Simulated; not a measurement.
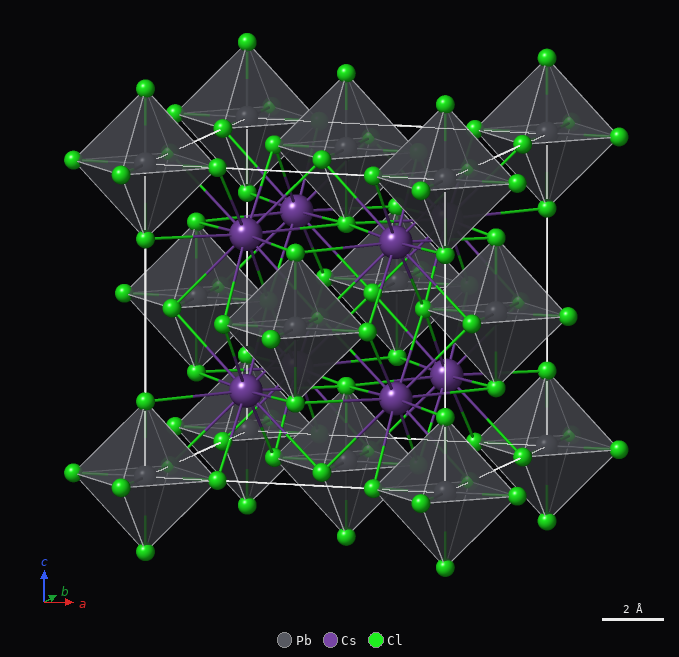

Figure: polyhedral view slightly off an axis. The conventional unit cell is drawn as a box. A few atoms beyond the faces are included. Cell: a = 10.46 Å, b = 10.46 Å, c = 10.46 Å, α = 90.00°, β = 90.00°, γ = 90.00°.

The model is a structure as deposited in the Crystallography Open Database, scaled to 101.2 % of the listed volume; its atoms and cell weren't optimised. An electronic-structure calculation with the program was run on it.

Question: Summary of the structure:

Answer: Chemical formula Cs₂PbCl₆. Space group: Fm-3m (No. 225). Lattice: face-centred cubic. It has 36 atoms to the cell (8 Cs, 4 Pb, 24 Cl). The polyhedra are PbCl6 octahedra; they share no atoms with one another. Each Pb atom is coordinated by six Cl in an octahedral arrangement at about 2.5 Å. Cs sits among twelve Cl in a cuboctahedral arrangement at about 3.7 Å. Cl is coordinated by four Cs and one Pb in a distorted square pyramidal arrangement (about 3.7 Å to Cs, 2.5 Å to Pb). With all bonds counted the structure is a three-dimensional framework. Leaving out the bonds to Cs, what remains is separate PbCl6 groups.

The calculation used an electronic-structure code, DFT, PAW plane waves, r2SCAN, with 500 eV cutoff, k-points about 0.26 Å⁻¹ apart, Methfessel-Paxton smearing of 0.013 eV, no spin polarisation.

Question: What is the electronic character?

Answer: A semiconductor at this level, with a gap of 1.97 eV on the k-mesh.

Question: What charge does Bader's analysis assign to each element?

Answer: Cs +0.89 e; Pb +1.78 e; Cl -0.59 e.

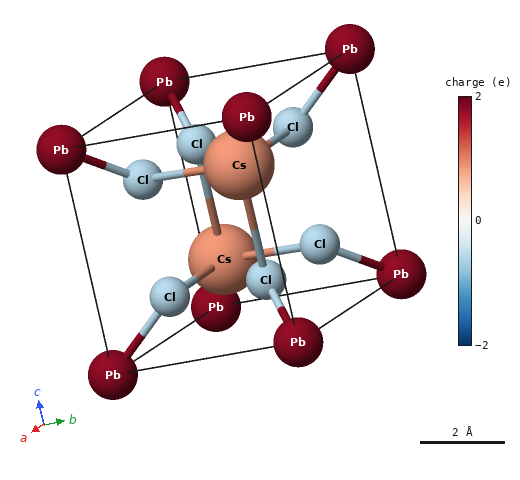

The atoms coloured by those charges. The run's cell of 9 atoms is drawn, so axes and origin can differ from the first picture.

Question: Is this an equilibrium geometry for the method given?

Answer: No. The largest force is 0.36 eV/Å, on Cl. The pressure is 1.3 GPa, so the cell would expand.

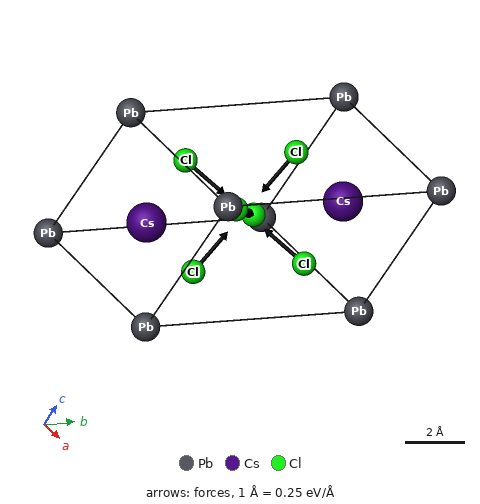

The forces as arrows. The run's cell of 9 atoms is drawn, so axes and origin can differ from the first picture.

Run time: the run behind this (9 atoms in its input) took 62 s on one thread (processor not recorded). The program was a development build.
